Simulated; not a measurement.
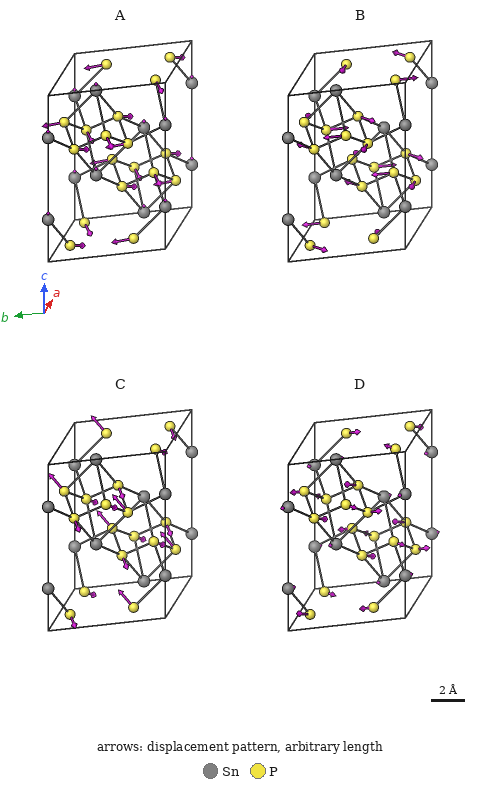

Four optical modes of crystalline SnP$_{3}$ at the zone centre, in no order (one member of each degenerate set). The purple arrows are the displacements of the atoms (eigenvector over the root of the mass), of arbitrary overall length and sign. Style: ball-and-stick. Shown: the conventional cell (3 times the calculation's cell), from a free direction. Lengths and directions refer to the drawn axes.

Computed with an electronic-structure code, DFT PBE, scalar-relativistic, plane waves, PAW. Set-up: plane-wave cutoff 420 eV; k-point mesh 6 × 6 × 6; occupations fermi dirac; smearing width 0.15 eV; no spin polarisation.

The frequencies depend somewhat on the k-mesh and the smearing.

### Rank the modes by frequency, softest first.

B (122 cm⁻¹), D (225 cm⁻¹), A (325 cm⁻¹), C (388 cm⁻¹). B, A₂g: The Sn atoms stay at rest; atoms of one kind move against one another, with no net shift of their sublattice; the P–Sn, P–P bond lengths don't change to first order, so for these it is a bending, tilting or sliding motion. D, E_g: Atoms of one kind move against one another, with no net shift of any sublattice; the kinetic energy is shared as P 88 %, Sn 12 %. A, A₂u: The kinetic energy is shared as P 94 %, Sn 6 %. C, E_u: The Sn atoms hardly move; it stretches short P–P bonds (2.24 Å). The crystal is metallic in this run.

Time and hardware: the PBE phonon run behind this took 24 min of wall time on one thread of Intel Xeon at 2.5 GHz (Skylake/Cascade Lake), with a peak memory of 2.2 GiB. The command was `dft run input.yaml --threads 1 --pin off --max-ram 2560MiB --backend cpu --events-out ev --progress --plain --runs-dir out`. The host was shared with other jobs. The program was a development build.
